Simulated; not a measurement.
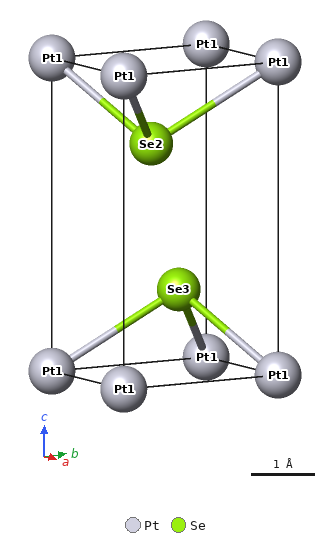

Figure 1. The structure of run A (ball-and-stick view of the cell of the calculation, seen at an oblique angle; atoms are numbered from 1 in the order of the input). Near neighbours in the crystal (not all of them lie inside the picture): Pt has 6 Se at 2.49 Å; Se has 3 Pt at 2.49 Å.

## PtSe2: one change and its effect

System: PtSe2 (P-3m1, 3 atoms in the cell).
Method of run A: Kohn-Sham DFT of a periodic cell, PBEsol with D3(BJ), built-in PAW, no spin polarisation.

The structure derives from an entry of the Crystallography Open Database. Text and figures count atoms from 1; the logs count them from 0 in places.

### Input, run A
```yaml
crystal:
  lattice:
    - [3.724, 0.0, 0.0]
    - [-1.862, 3.2250786037, 0.0]
    - [0.0, 0.0, 5.062]
  atoms:
    - { symbol: Pt, position: [0.0, 0.0, 0.0] }
    - { symbol: Se, position: [0.6666666667, 0.3333333333, 0.75] }
    - { symbol: Se, position: [0.3333333333, 0.6666666667, 0.25] }
hamiltonian:
  xc: pbesol
  pseudopotentials: { kind: paw }
  dispersion: d3bj
kpoints:
  mp_grid: { grid: [8, 8, 5] }
scf:
  occupations: { method: fermi_dirac, width: 0.05 }
output:
  forces: true
  stress: true
relax:
  f_tol: 0.01
  max_steps: 40
  cell: { stress_tol: 0.05 }
```

Command:
```bash
dft run input.yaml --threads 2 --pin off --max-ram 5632MiB --backend cpu --events-out ev --progress --plain --runs-dir out
```

Hardware: 2 threads of Intel Xeon @ 2.50GHz (Skylake/Cascade Lake), 189 GiB of memory available, shared host.

### Output, shortened to warnings, some set-up lines, iterations and results (run A)
```
Basis set: ecut = 420 eV, 1205 PW (Γ), exchange–correlation on 50×50×72 points (8 copies of the dense FFT grid, shifted against one another)
Symmetry: 12 space group operations
k-points: 40 of 320
Initial density: superposition of atomic densities (neutral atoms: chi_scale 0, normalization atom), corrected by the library's trained network
[...]
SCF iter   1: F=—  HF=-23234.732105 eV  |F-HF|=—  |Δ(HF+E_count)|=         —  Δρ=3.43e-3  dr2=6.70e-3  ethr=1.77e-3  ⟨swp⟩=5.9  Hψ=4675  notcnv=0
SCF iter   2: F=—  HF=-23234.733798 eV  |F-HF|=—  |Δ(HF+E_count)|=   1.69e-3  Δρ=2.51e-3  dr2=4.42e-3  ethr=1.34e-5  ⟨swp⟩=2.0  Hψ=2674  notcnv=0  defer=6
SCF iter   3: F=—  HF=-23234.732081 eV  |F-HF|=—  |Δ(HF+E_count)|=   1.72e-3  Δρ=3.01e-4  dr2=4.97e-5  ethr=8.84e-6  ⟨swp⟩=2.0  Hψ=2258  notcnv=0  defer=6
SCF iter   4: F=—  HF=-23234.732084 eV  |F-HF|=—  |Δ(HF+E_count)|=   2.69e-6  Δρ=9.22e-5  dr2=1.35e-5  ethr=9.94e-8  ⟨swp⟩=3.0  Hψ=2266  notcnv=0  defer=6
SCF iter   5: F=—  HF=-23234.732081 eV  |F-HF|=—  |Δ(HF+E_count)|=   2.65e-6  Δρ=1.73e-5  dr2=1.20e-7  ethr=2.70e-8  ⟨swp⟩=2.0  Hψ=1546  notcnv=0  defer=6
[... 47 lines ...]
SCF iter   4: F=—  HF=-23234.830017 eV  |F-HF|=—  |Δ(HF+E_count)|=   2.02e-8  Δρ=2.20e-6  dr2=1.12e-9  ethr=4.32e-11  ⟨swp⟩=2.0  Hψ=2175  notcnv=0
SCF iter   5: F=—  HF=-23234.830017 eV  |F-HF|=—  |Δ(HF+E_count)|=  1.89e-10  Δρ=3.38e-7  dr2=4.48e-11  ethr=2.25e-12  ⟨swp⟩=3.0  Hψ=2319  notcnv=0
SCF iter   6: F=-23234.830017 eV  HF=-23234.830017 eV  |F-HF|=7.28e-12  |Δ(HF+E_count)|=  1.09e-11  Δρ=4.92e-8  dr2=1.85e-12  ethr=1.00e-12  ⟨swp⟩=5.0  Hψ=4772  notcnv=0
SCF 7 converged in 6 iterations: F = -23234.830017 eV  dr2 = 1.85e-12
relax step   7: F+E_penalty+E_count = -23234.83001726 eV  Δ(F+E_penalty+E_count) = +9.070e-4 eV  max|allowed force component| = 4.044e-3 eV/Å  Δτ_max = 0.0000 Å  P = -0.027 …
basis re-selected at this cell: Δ(F+E_penalty+E_count) = +9.070e-4 eV, ΔP = +0.000 GPa vs the last step (what re-selecting the basis moved, of the pressure what is left beyond the Pulay correction that the steps carried, after the strain that the cell walked since its last selection, with what the …
SCF converged after 6 iterations
Free energy (F): -23234.830017 eV
Harris-Foulkes:  -23234.830017 eV  (|F-HF|=7.28e-12)
Internal energy: -23234.826865 eV  (E = F + TS)
E sigma→0 (E₀):  -23234.828441 eV
Entropy (-TS):   -0.003152 eV (-1.051 meV/atom)
Fermi energy:    14.714477 eV
--- Per-component energies (eV) ---
  E_band       = -894.170971
  E_kinetic    = 876.982860
  E_local      = -6215.582309  (includes V_loc(G=0)·N_el)
  E_nonlocal   = -980.264449
  E_hartree    = 2892.272061
  E_xc         = -468.500233
  E_vxc        = -500.646091  (∫ρ·V_xc dr)
  E_paw        = -13053.930534  (= ΣΔE_a)
  E_vpaw       = 140.795886  (= ΣTr[D̂ρ^β])
  E_aug_tail   = -0.001013  (compensation charges beyond the density's cutoff)
  E_ewald      = -6286.715633
  E_disp       = -1.391497  (pairwise vdW)
  E_core_change = 2.303882  (= ΣΔE_core)
  E_smearing   = -0.003152  (= −TS)
  E_closure    = 0.000000  (closes the sum)
  Σ components = -23234.830017   (vs F -23234.830017, Δ=0.00e0)
--- Forces (eV/Å), atoms counted from 1 ---
  atom   1  Pt     0.00000000     0.00000000     0.00000000
  atom   2  Se     0.00000000     0.00000000     0.00404431
  atom   3  Se    -0.00000000    -0.00000000    -0.00404431
  max |Σ_I F_I| component: 2.31e-18 eV/Å
--- Stress (GPa, compression-positive) ---
       -0.023858      -0.000000      -0.000000
       -0.000000      -0.023858       0.000000
       -0.000000       0.000000      -0.032531
  P = ⅓ Tr σ = -0.0267 GPa (-0.267 kbar)
--- Relaxed structure (6 steps of the walk, 6 accepted, 1 SCFs on fresh bases) ---
  F+E_penalty+E_count = -23234.83001726 eV   max|allowed force component| = 4.044e-3 eV/Å   (the final SCF, on the basis selected at the relaxed cell)
  cell:  # Å, volume = 56.1269 Å³
    - [3.735939952617752, 7.904023384844408e-34, 4.028011917276477e-33]
[...]
```

Run B used a changed input.

### The two runs side by side

| quantity | run A | run B |
| --- | --- | --- |
| outcome | converged | converged |
| free energy per atom (eV) | −7744.9433 | −7744.4918 |
| energy per atom, smearing taken to zero (eV) | −7744.9428 | −7744.4910 |
| pressure (GPa) | −0.03 | −0.01 |
| volume per atom (Å³) | 18.71 | 19.78 |
| largest force (eV/Å) | 0.004 | 0.001 |
| SCF iterations | 43 | 34 |
| irreducible k-points | 40 | 40 |
| wall time (shared host) | 59 s | 47 s |

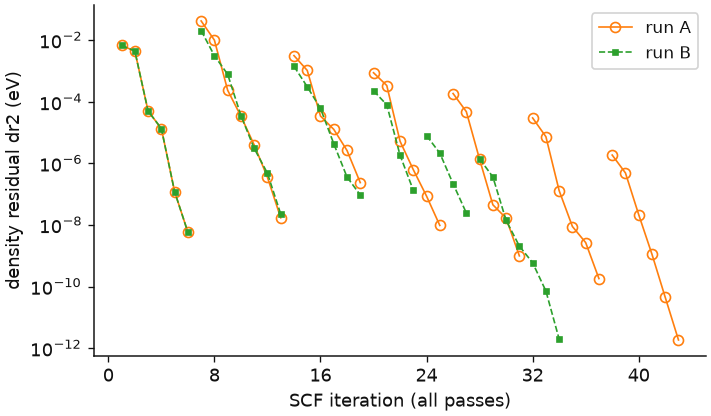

Figure 2. Convergence of the two runs: density residual dr2 against the SCF iteration. A break in a curve parts two SCF passes. Run A takes 43 iterations in all, and run B takes 34.

Which change of the input explains these differences?

The change (lines with − go, lines with + come):
```diff
-  dispersion: d3bj
```

The total energies belong to different models, so their difference says nothing on which is more stable or more accurate. The volume per atom goes from 18.71 to 19.78 Å³. The SCF takes 34 iterations over all geometry steps against 43.

### Output, shortened to warnings, some set-up lines, iterations and results (run B)
```
Basis set: ecut = 420 eV, 1205 PW (Γ), exchange–correlation on 50×50×72 points (8 copies of the dense FFT grid, shifted against one another)
Symmetry: 12 space group operations
k-points: 40 of 320
Initial density: superposition of atomic densities (neutral atoms: chi_scale 0, normalization atom), corrected by the library's trained network
[...]
SCF iter   1: F=—  HF=-23233.452919 eV  |F-HF|=—  |Δ(HF+E_count)|=         —  Δρ=3.43e-3  dr2=6.70e-3  ethr=1.77e-3  ⟨swp⟩=5.9  Hψ=4675  notcnv=0
SCF iter   2: F=—  HF=-23233.454611 eV  |F-HF|=—  |Δ(HF+E_count)|=   1.69e-3  Δρ=2.51e-3  dr2=4.42e-3  ethr=1.34e-5  ⟨swp⟩=2.0  Hψ=2674  notcnv=0  defer=6
SCF iter   3: F=—  HF=-23233.452895 eV  |F-HF|=—  |Δ(HF+E_count)|=   1.72e-3  Δρ=3.01e-4  dr2=4.97e-5  ethr=8.84e-6  ⟨swp⟩=2.0  Hψ=2258  notcnv=0  defer=6
SCF iter   4: F=—  HF=-23233.452898 eV  |F-HF|=—  |Δ(HF+E_count)|=   2.69e-6  Δρ=9.22e-5  dr2=1.35e-5  ethr=9.94e-8  ⟨swp⟩=3.0  Hψ=2266  notcnv=0  defer=6
SCF iter   5: F=—  HF=-23233.452895 eV  |F-HF|=—  |Δ(HF+E_count)|=   2.65e-6  Δρ=1.73e-5  dr2=1.20e-7  ethr=2.70e-8  ⟨swp⟩=2.0  Hψ=1546  notcnv=0  defer=6
[... 36 lines ...]
SCF iter   5: F=—  HF=-23233.475284 eV  |F-HF|=—  |Δ(HF+E_count)|=  9.35e-10  Δρ=8.80e-7  dr2=5.93e-10  ethr=4.12e-12  ⟨swp⟩=2.0  Hψ=1524  notcnv=0
SCF iter   6: F=—  HF=-23233.475284 eV  |F-HF|=—  |Δ(HF+E_count)|=  3.78e-10  Δρ=2.98e-7  dr2=7.20e-11  ethr=1.19e-12  ⟨swp⟩=2.0  Hψ=1533  notcnv=0
SCF iter   7: F=-23233.475284 eV  HF=-23233.475284 eV  |F-HF|=0.00e0  |Δ(HF+E_count)|=  7.28e-11  Δρ=6.14e-8  dr2=1.97e-12  ethr=1.00e-12  ⟨swp⟩=5.2  Hψ=4974  notcnv=0
SCF 6 converged in 7 iterations: F = -23233.475284 eV  dr2 = 1.97e-12
relax step   6: F+E_penalty+E_count = -23233.47528386 eV  Δ(F+E_penalty+E_count) = +2.857e-4 eV  max|allowed force component| = 6.312e-4 eV/Å  Δτ_max = 0.0000 Å  P = -0.008 …
basis re-selected at this cell: Δ(F+E_penalty+E_count) = +2.857e-4 eV, ΔP = +0.000 GPa vs the last step (what re-selecting the basis moved, of the pressure what is left beyond the Pulay correction that the steps carried, after the strain that the cell walked since its last selection, with what the …
SCF converged after 7 iterations
Free energy (F): -23233.475284 eV
Harris-Foulkes:  -23233.475284 eV  (|F-HF|=0.00e0)
Internal energy: -23233.470997 eV  (E = F + TS)
E sigma→0 (E₀):  -23233.473140 eV
Entropy (-TS):   -0.004287 eV (-1.429 meV/atom)
Fermi energy:    13.585543 eV
--- Per-component energies (eV) ---
  E_band       = -944.492472
  E_kinetic    = 874.623391
  E_local      = -6520.838635  (includes V_loc(G=0)·N_el)
  E_nonlocal   = -980.463530
  E_hartree    = 3020.159314
  E_xc         = -467.343539
  E_vxc        = -499.113223  (∫ρ·V_xc dr)
  E_paw        = -13053.796508  (= ΣΔE_a)
  E_vpaw       = 140.982025  (= ΣTr[D̂ρ^β])
  E_aug_tail   = -0.001032  (compensation charges beyond the density's cutoff)
  E_ewald      = -6108.114339
  E_core_change = 2.303882  (= ΣΔE_core)
  E_smearing   = -0.004287  (= −TS)
  E_closure    = -0.000000  (closes the sum)
  Σ components = -23233.475284   (vs F -23233.475284, Δ=0.00e0)
--- Forces (eV/Å), atoms counted from 1 ---
  atom   1  Pt     0.00000000     0.00000000     0.00000000
  atom   2  Se     0.00000000     0.00000000    -0.00063118
  atom   3  Se    -0.00000000    -0.00000000     0.00063118
  max |Σ_I F_I| component: 2.10e-30 eV/Å
--- Stress (GPa, compression-positive) ---
       -0.007865       0.000000      -0.000000
        0.000000      -0.007865      -0.000000
       -0.000000      -0.000000      -0.008680
  P = ⅓ Tr σ = -0.0081 GPa (-0.081 kbar)
--- Relaxed structure (5 steps of the walk, 5 accepted, 1 SCFs on fresh bases) ---
  F+E_penalty+E_count = -23233.47528386 eV   max|allowed force component| = 6.312e-4 eV/Å   (the final SCF, on the basis selected at the relaxed cell)
  cell:  # Å, volume = 59.3547 Å³
    - [3.7578492320426147, -4.864014390673484e-34, 6.323218707875526e-33]
    - [-1.8789246160213073, 3.254392898540748, -4.2757793604883195e-32]
[...]
```

For both runs: Spin–orbit coupling is left out, which matters for Pt.
